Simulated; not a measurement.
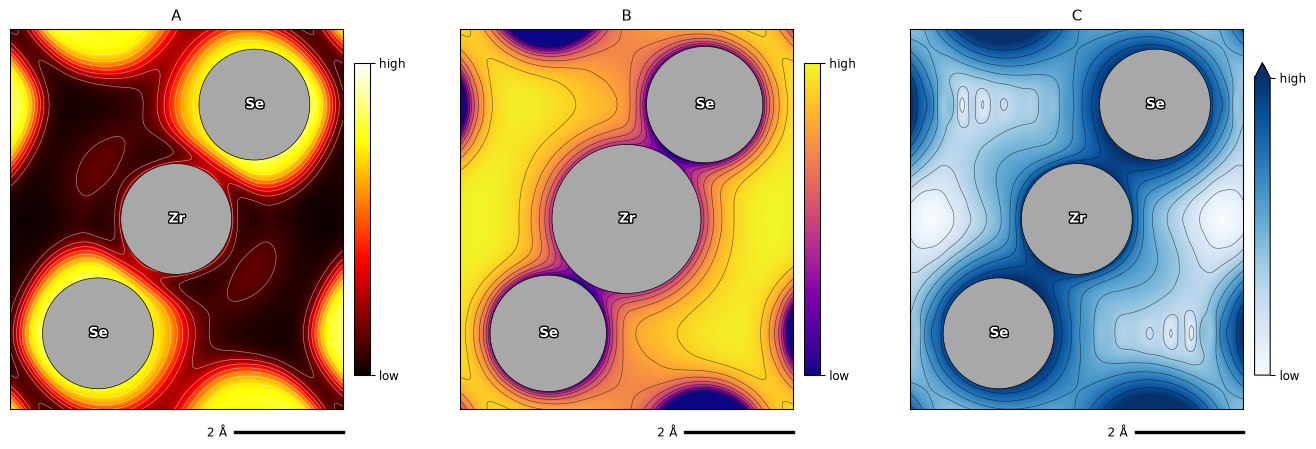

ZrSe$_{2}$: 3 fields on the (110) plane of the conventional cell, with unlabelled colour scales. Grey discs cover the atomic cores.

Space group P-3m1; not relaxed (largest force 1.7 eV/Å); computed pressure about 14 GPa in this cell; PAW files of the earlier set (soft_1).

All numbers below come from an electronic-structure code, DFT PBE+D3(BJ), scalar-relativistic, plane waves, PAW.

> The panels show electron localisation function, electrostatic potential energy of an electron and valence pseudo-density in some order. Assign them.

Panel A: electron localisation function. Panel B: electrostatic potential energy of an electron (low next to the atoms, rising into the space between them). Panel C: valence pseudo-density. From the grid: Zr–Se (2.57 Å): ρ at the midpoint is about 0.47 e/Å³; the ELF is about 0.40 at the midpoint.

Run time: the PBE+D3(BJ) single point behind this (3 atoms in its input) needed 16 s of wall time on one thread of Intel Xeon Platinum 8488C (Sapphire Rapids), with a peak memory of 0.57 GiB. The host was shared, so the time is rough. The program was a development build.
